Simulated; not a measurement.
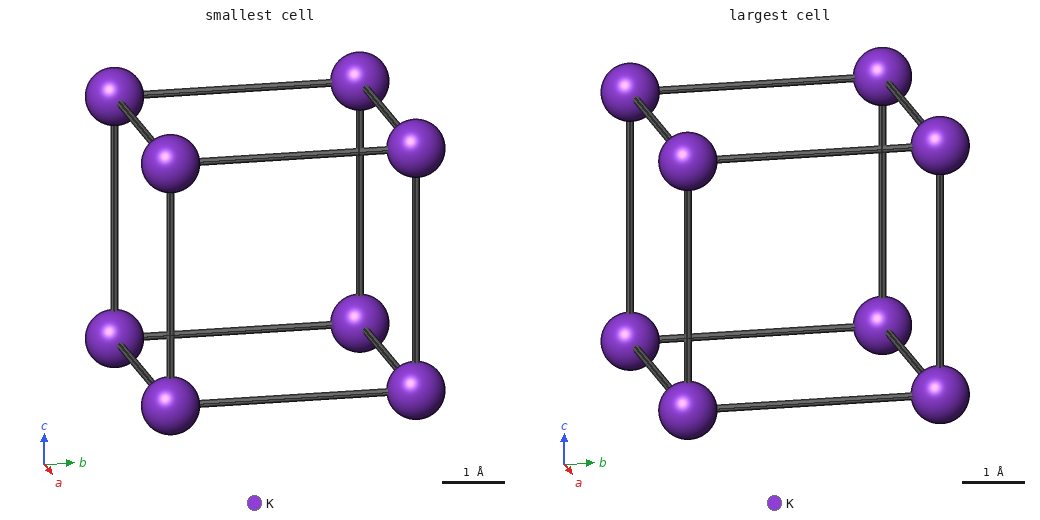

K, simple cubic (α-Po type), space group Pm-3m (No. 221), relaxed (cell and atoms, zero pressure) with four choices of dispersion term on top of PBEsol; the smallest and the largest of the relaxed conventional cells are drawn to one scale (sticks follow a distance rule). The start was a structure listed in the Materials Project. This isn't the form of K at room conditions, which is bcc.

Alike in all runs: unnamed code; functional PBEsol; potentials built-in PAW; cutoff 420 eV; k mesh 6 × 6 × 6 on the run's cell of 1 atom; occupations fermi-dirac, width 0.05 eV; no spin polarisation; no spin-orbit coupling. All runs are metallic.

```tsv
level	volume (Å³/atom)	a (Å)
D4	73.79	4.194
none	75.54	4.227
D3(BJ)	69.42	4.110
D3(BJ)-ATM	?	?
```

Fill in the row of D3(BJ)-ATM.

Answer. Volume 69.72 Å³/atom; a 4.116 Å. That is between D3(BJ) and D4 in volume.

Order the levels by the relaxed volume, smallest first.

Answer. D3(BJ) (69.42 Å³/atom), D3(BJ)-ATM (69.72 Å³/atom), D4 (73.79 Å³/atom), none (75.54 Å³/atom). Rows within a few tenths of a per cent can't be told apart.

Caveat: the plane-wave basis is chosen anew once the cell has moved, so the energies of steps on either side of that aren't comparable; the relaxed volumes lie -13 to -6 % from the starting cell; pairwise dispersion terms can overbind metals strongly.

Cost: 4 timed runs behind this needed 1.7 to 2.1 s of wall time each, on 2 threads of Arm Neoverse V2. For example: PBEsol cell relaxation, 1.7 s; PBEsol+D4 cell relaxation, 2.1 s; PBEsol+D3(BJ) cell relaxation, 2.1 s. This isn't a like-for-like benchmark. The hosts were shared, so the times are rough. The program was a development build.
